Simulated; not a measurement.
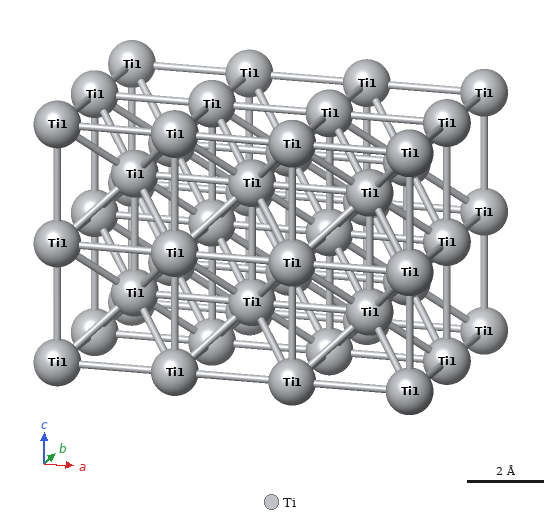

Reference structure: a symmetric starting cell of Ti. A ball-and-stick model of the conventional cell (2 times the calculation's cell), repeated 3 × 2 × 2 with one cell outlined, seen slightly off an axis. Lengths and directions refer to the drawn axes.

Level of theory: DFT PBE, scalar-relativistic, plane waves, PAW. Settings: plane-wave cutoff 420 eV; k-point mesh 18 × 18 × 18; occupations gaussian; smearing width 0.1 eV; no spin polarisation.

Change: All lengths are scaled by +4.1 % (volume +12.7 %), the atoms keeping their fractional coordinates. No relaxation follows. The starting cell wasn't computed here and needn't be at equilibrium, so the pressure needn't be due to the change alone.

Predict the response.

Answer. Some distances before and after: Ti–Ti 3.282 → 3.416 Å, Ti–Ti 2.842 → 2.958 Å. The space group stays Im-3m (No. 229). The pressure is −11.9 GPa (not all of it need come from the change, since the unchanged cell can be under pressure at this level too). All forces vanish by symmetry.

Drawn alike, the variant:

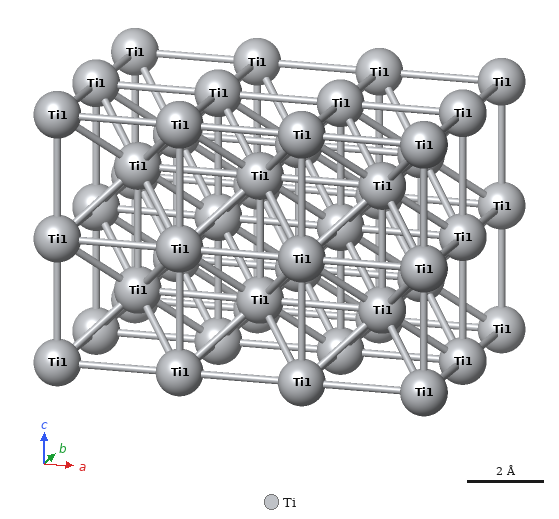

The PBE single point behind this took 0.77 s on one thread (processor not recorded). The program was a development build.
